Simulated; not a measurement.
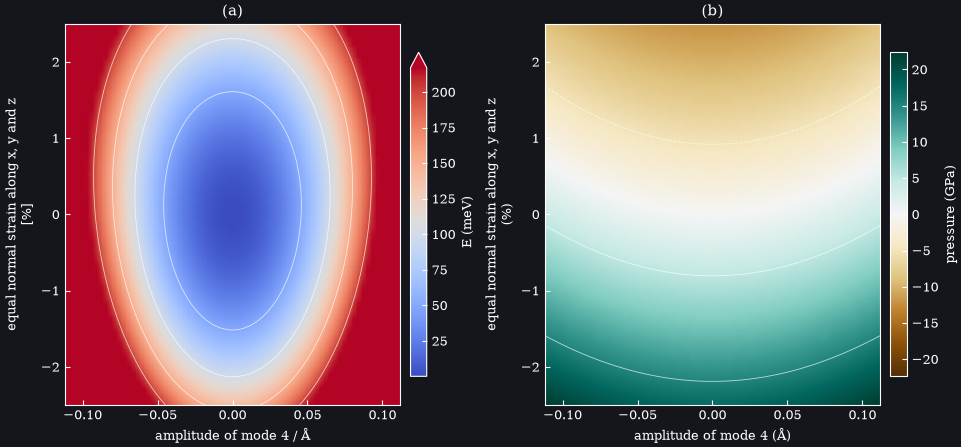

CoSi2 (Fm-3m, No. 225; 3 atoms in the cell). The energy is mapped over a normal mode and a strain (zone-centre modes of the 3-atom cell of this scan) (x, y and z along the cube axes). Coordinates scanned: (1) amplitude of mode 4 (344 cm⁻¹), largest displacement in the unstrained cell; (2) equal normal strain along x, y and z. Nothing is relaxed (the pattern is fixed in fractional coordinates). The grid has 11 × 7 points; 42 points were computed and 35 follow by symmetry. Points are written as (first, second). Energies: meV per cell, counted from the lowest grid point. The runs have no spin polarisation; a magnetic state may lie lower. These are results of DFT PBEsol, scalar-relativistic, plane waves, PAW, not measurements. Settings: cutoff 520 eV, k-mesh 14×14×14, gaussian smearing 0.15 eV, no spin polarisation.

Panel (a) is the energy; panel (b) is the computed pressure, in GPa.

Drawn: a smooth colour map with a few white contour lines, one colour for all values above the top of the scale. Between grid points the surface is interpolated.

### How does the pressure vary over the map, and what is it at the lowest grid point?

It runs from −12.2 GPa at (0.000 Å, 2.50 %) to 22.4 GPa at (−0.112 Å, −2.50 %). At the lowest grid point, (0.000 Å, 0.00 %), it is 0.0 GPa.

PAW datasets: the set soft_1.

The run behind this (3 atoms in its input) took 12 min on 2 threads of Arm Neoverse N1. Launch command: `dft run input.yaml --threads 2 --pin off --max-ram 4096MiB --backend cpu --events-out ev --progress --plain --runs-dir out`. The host was shared, and the program was a development build.
